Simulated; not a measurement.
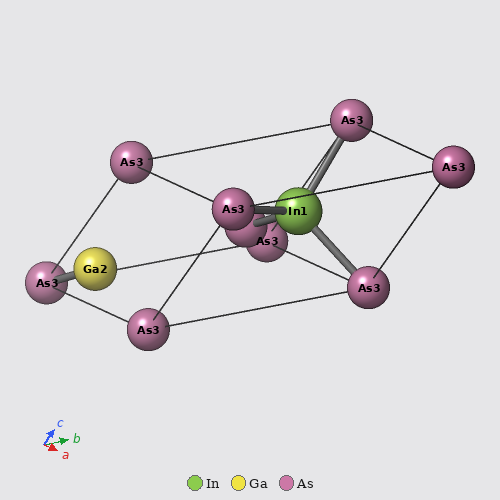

The system is InGaAs₂ (R3m, No. 160; 4 atoms in the cell); the picture shows the reference structure. The energy is mapped over the lattice constants a and c of the conventional cell. First axis: lattice constant a (and b). Second axis: lattice constant c. Nothing is relaxed (fractional coordinates fixed). The grid has 5 × 5 points. Points are written as (first, second). Energies are in meV/atom, from the lowest grid point. 9 points of the grid have a gap on the k-mesh. These are results of DFT PBEsol, scalar-relativistic, plane waves, PAW, not measurements. Settings: cutoff 420 eV, k-mesh 12×12×12, gaussian smearing 0.15 eV, no spin polarisation.

Its coordinates:

```yaml
crystal:
  lattice:
    - [2.07662, 1.19894, 6.80856]
    - [-2.07662, 1.19894, 6.80856]
    - [0.00000, -2.39787, 6.80856]
  atoms:
    - { symbol: In, position: [0.62435, 0.62435, 0.62435] }
    - { symbol: Ga, position: [0.12499, 0.12499, 0.12499] }
    - { symbol: As, position: [0.00527, 0.00527, 0.00527] }
    - { symbol: As, position: [0.49539, 0.49539, 0.49539] }
```

Range: lattice constant a (and b) from 3.946 to 4.361 Å; lattice constant c from 17.97 to 22.88 Å.

### What landscape does the calculation give?

The lowest grid point is at (4.153 Å, 20.43 Å). It is the only kind of minimum in the scanned range. The highest grid point, (3.946 Å, 17.97 Å), lies 393 meV/atom above the lowest. Round the minimum the valley is somewhat tilted: raising lattice constant a (and b) shifts the best value of lattice constant c downwards (coupling k₁₂/√(k₁₁k₂₂) about 0.2).

```csv
"lattice constant c ↓, lattice constant a (and b) →",3.946,4.049,4.153,4.257,4.361
22.88,152,116,116,145,196
21.65,90,43,35,58,104
20.43,76,17,0,15,55
19.20,153,81,52,58,91
17.97,393,304,262,256,279
```

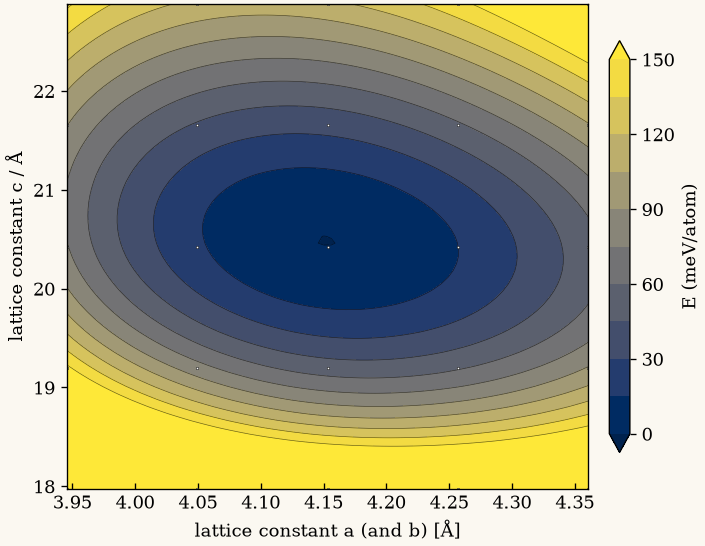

In the figure: filled contours, dots at the grid points, one colour for all values above the top of the scale. Between grid points the surface is interpolated.

The whole map (25 points run) took 29 min on 2 threads of Arm Neoverse N1, with other jobs on the host.

PAW datasets: the set soft_1.
